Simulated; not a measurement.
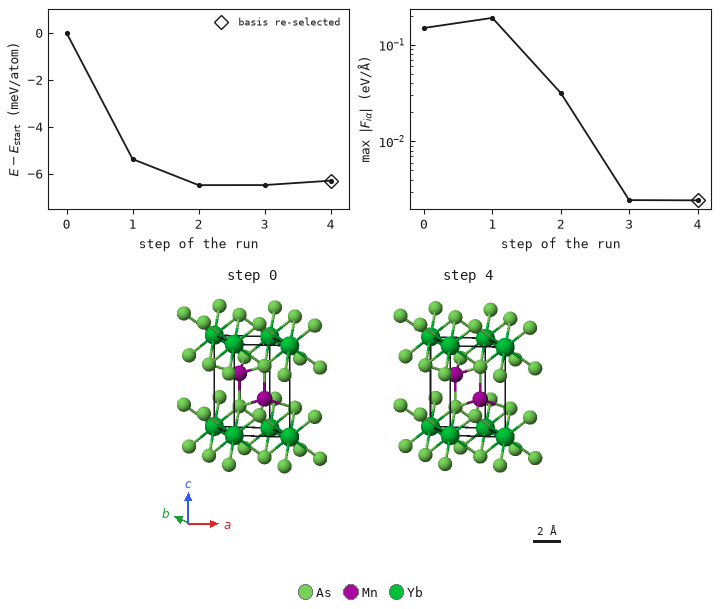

First and last geometry of a relaxation of solid YbMn$_{2}$As$_{2}$ (set up in P-3m1), with the history of the run. Style: ball-and-stick. Shown: the cell of the calculation, slightly off an axis.

Level of theory: DFT, PAW plane waves, PBE.

The input:
```yaml
crystal:
  lattice:
    - [4.17063958, 0.0, 0.0]
    - [-2.08531979, 3.61187651, 0.0]
    - [0.0, 0.0, 6.87277189]
  atoms:
    - { symbol: As, position: [0.3333, 0.6667, 0.26] }
    - { symbol: As, position: [0.6667, 0.3333, 0.74] }
    - { symbol: Mn, position: [0.3333, 0.6667, 0.62], spin: 3.5 }
    - { symbol: Mn, position: [0.6667, 0.3333, 0.38], spin: -3.5 }
    - { symbol: Yb, position: [0.0, 0.0, 0.0] }
kpoints:
  mp_grid: { grid: [5, 5, 3], shift: [0, 0, 0] }
magnetization:
  spin_polarized: true
scf:
  occupations: { method: tetrahedron }
hamiltonian:
  pseudopotentials: { kind: paw }
  xc: pbe
basis:
  ecutwfc: 420
  xc_grid: 1
output:
  forces: true
  stress: true
  eigenvalues: true
relax:
  max_steps: 40
  cell: {}
```

Launched with:
```bash
dft run input.yaml --threads 1 --pin off --max-ram 2560MiB --backend cpu --events-out ev --progress --plain --runs-dir out
```

Question: Did the run converge, and what did it change?

Answer: It converged. The largest moves relative to the cell, 0.022 Å, are those of As1 and As2. As1 goes along −c. Largest moves by element: As 0.022 Å, Mn 0.017 Å. Yb stays in place. Cell: a = b 4.171 → 4.127 Å (−1.0 %), c 6.873 → 6.757 Å (−1.7 %). Volume −3.7 %. Among the contacts that change: As1–Yb5 2.998 → 2.948 Å, As1–Mn3 2.474 → 2.438 Å, As1–Mn4 2.545 → 2.530 Å. The space group stays P-3m1 (No. 164). After 3 accepted moves (4 points after the start) the energy has fallen by 6.3 meV per atom. The largest force component goes from 0.15 to 0.0024 eV/Å. The pressure goes from −2.00 to −0.01 GPa. At 1 point the geometry stayed and the basis and grid were re-selected for the new cell (energy shift of 0.2 meV per atom at most each time). The run took 2.3 min on 1 thread of Intel(R) Xeon(R) 6975P-C (Granite Rapids) (shared host), peak memory 0.55 GiB.

Limits of the set-up: 4f states are treated without a Hubbard U.
